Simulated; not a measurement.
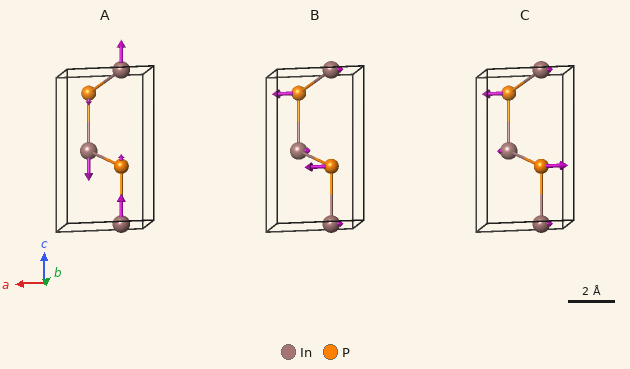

Modes of a crystal of InP, space group P6₃mc (No. 186), at the zone centre (one member of each degenerate set). The purple arrows are the displacements of the atoms (eigenvector over the root of the mass), of arbitrary overall length and sign. A ball-and-stick model of the cell of the calculation, seen from a free direction.

Computed with an electronic-structure code, DFT PBE, scalar-relativistic, plane waves, PAW.

Frequencies are those without the non-analytic (LO–TO) term.

Question: Which are infrared-active and which Raman-active?

Answer: A is B₁, silent by symmetry (neither infrared- nor Raman-active) (161 cm⁻¹). B is E₁, infrared- and Raman-active by symmetry (297 cm⁻¹). C is E₂, Raman-active by symmetry (297 cm⁻¹).

Cost: the PBE phonon run behind this took 14 s on 2 threads of Intel Xeon Platinum 8488C (Sapphire Rapids), with a peak memory of 0.45 GiB. The host was shared with other jobs. The program was a development build.
